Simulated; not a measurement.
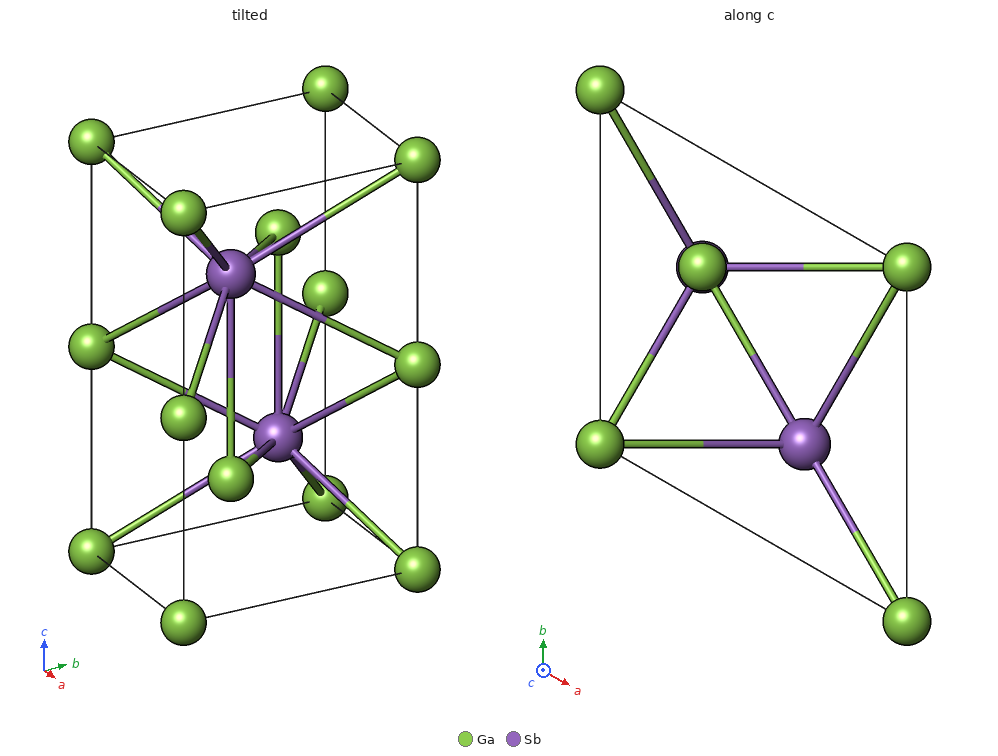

This ball-and-stick model is shown slightly off an axis and along the c axis. Thin lines show the conventional unit cell, with boundary atoms drawn in all their periodic places.

Ga$_{2}$Sb, space group P6_3/mmc (No. 194), a = 5.12 Å, b = 5.12 Å, c = 6.39 Å, α = 90.00°, β = 90.00°, γ = 120.00°.

The calculation: unnamed code, DFT PBE, scalar-relativistic, plane waves, PAW, with a basis cut at 420 eV, 9×9×6 k-points, Gaussian smearing of 0.1 eV, no spin polarisation.

> Metal or not?

No gap: in this calculation bands cross the Fermi level.

> Under what pressure is the structure?

The computed pressure is -2.4 GPa (stretched: it would shrink). The stress isn't hydrostatic: its largest component is 3.0 GPa in size.

The structure comes from a structure listed in the Materials Project, with elements exchanged, so it need not be a known form of the compound. The cell was then strained or its atoms displaced on purpose. A calculation with the program used it as input.

Cost: the PBE single point behind this (6 atoms in its input) took 9.5 s of wall time on one thread (processor not recorded). The program was a development build.
